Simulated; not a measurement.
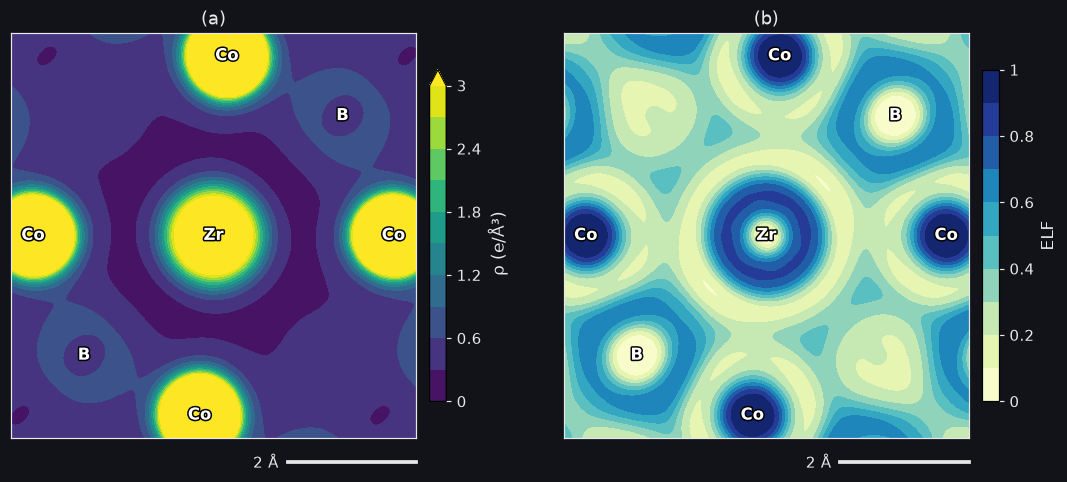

*ZrCo$_{3}$B$_{2}$. (a) valence charge density (pseudo); (b) ELF on the (111) plane of the conventional cell.*

Space group P6/mmm; changed on purpose from its base cell (volume × 0.94, shape and atoms relaxed); computed pressure about 17 GPa in this cell; computed without spin polarisation.

Computed with DFT PBE, scalar-relativistic, plane waves, PAW.

The density is the valence pseudo-density of a PAW calculation; it isn't the true density close to the nuclei.

**What does the map show?**

The section cuts through Zr, Co and B sites.
Atoms just off the plane (Co, 0.9 Å away) can leave unmarked features too.
Co–B (2.03 Å): ρ is about 0.63 e/Å³ halfway; the ELF peaks at about 0.65 in the valence shell of B, 0.7 Å from its nucleus, and is about 0.30 at the midpoint.
Zr–B (2.74 Å): ρ at the midpoint is about 0.23 e/Å³; the ELF peaks at about 0.60 in the valence shell of B, 0.8 Å from its nucleus, and is about 0.15 at the midpoint.
Zr–Co (2.81 Å): ρ at the midpoint is about 0.26 e/Å³; the ELF is about 0.20 at the midpoint; no localised pair shows between them.
Between the atoms the lowest density in this plane is 0.23 e/Å³.
The features right at Zr and Co lie inside the PAW spheres, where the map follows smoothed inner orbitals and isn't to be read closely.

**Does the calculation make it a metal, or give it a gap?**

It has no gap at the Fermi level in this calculation.

Cost: the PBE fixed-volume relaxation behind this (6 atoms in its input) needed 50 s on one thread (processor not recorded). Launch command: `dft run input.yaml --threads 1 --pin off --max-ram 2560MiB --backend cpu --events-out ev --progress --plain --runs-dir out`. The program was a development build.
